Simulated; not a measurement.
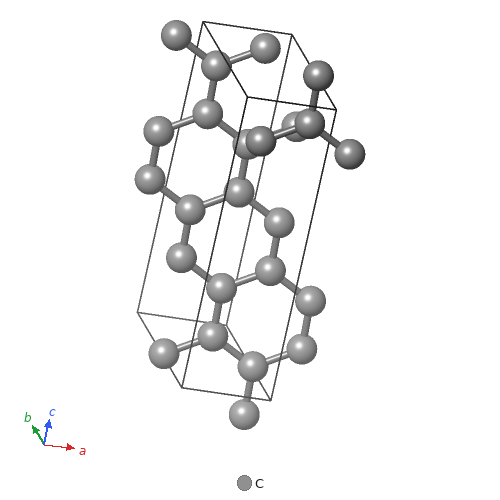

The system is C (C2/m, No. 12; 10 atoms in the cell); the picture shows the reference structure. The crystal above one (1 -1 0) plane is slid rigidly over the crystal below it (one fault a cell, nothing relaxed). Places are given modulo a cell vector. The map is drawn in real space over the plane of the slide. The grid has 6 × 6 points. At 6 points there is no value. All energies are given in mJ/m² relative to the lowest grid point. Method: DFT LDA, scalar-relativistic, plane waves, PAW. Settings: cutoff 420 eV, k-mesh 11×8×3 in the order of the run's cell vectors, gaussian smearing 0.05 eV, no spin polarisation.

Its coordinates:

```yaml
crystal:
  lattice:
    - [-2.11730, -1.22243, 0.01160]
    - [1.39167, 0.00000, -3.33730]
    - [4.96023, -8.55704, 3.30251]
  atoms:
    - { symbol: C, position: [0.83326, 0.16653, 0.06668] }
    - { symbol: C, position: [0.43326, 0.36653, 0.26668] }
    - { symbol: C, position: [0.03326, 0.56653, 0.46668] }
    - { symbol: C, position: [0.63326, 0.76653, 0.66668] }
    - { symbol: C, position: [0.23326, 0.96653, 0.86668] }
    - { symbol: C, position: [0.76674, 0.03347, 0.93332] }
    - { symbol: C, position: [0.36674, 0.23347, 0.13332] }
    - { symbol: C, position: [0.96674, 0.43347, 0.33332] }
    - { symbol: C, position: [0.56674, 0.63347, 0.53332] }
    - { symbol: C, position: [0.16674, 0.83347, 0.73332] }
```

Range: slide along a₁ from 0.000 to 0.833; slide along a₂ from 0.000 to 0.833.

Q: What landscape does the calculation give?

A: The lowest grid point is at (0/6, 0/6) of the cell vectors. No other kind of well shows on this grid. The highest grid point, (2/6, 4/6) of the cell vectors, lies 12331 mJ/m² above the lowest. On the interpolated surface the easiest way out of the lowest well to its copy in the next cell or period passes a barrier of about 8700 mJ/m².

| slide along a₂ ↓, slide along a₁ → | 0/6 | 1/6 | 2/6 | 3/6 | 4/6 | 5/6 |
| --- | --- | --- | --- | --- | --- | --- |
| 5/6 | 1491 | 4974 | 10961 | – | 4980 | – |
| 4/6 | 5659 | 9278 | 12331 | 9290 | 5666 | 4250 |
| 3/6 | 9269 | 10415 | 10420 | – | 8612 | – |
| 2/6 | 7260 | 6720 | 7266 | 8807 | 10089 | 8796 |
| 1/6 | 2317 | 2318 | 5216 | – | 9562 | – |
| 0/6 | 0 | 1765 | 6912 | 12112 | 6913 | 1765 |

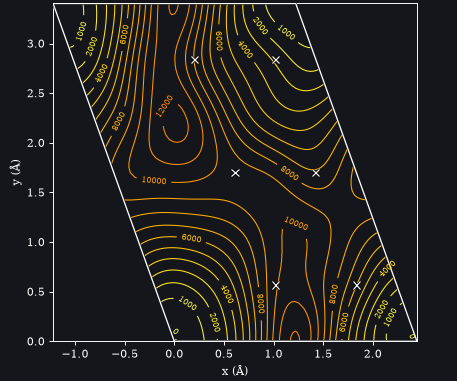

Drawn: contour lines labelled in mJ/m², crosses at grid points without a value, the outline of one cell of the plane. Between grid points the surface is interpolated.
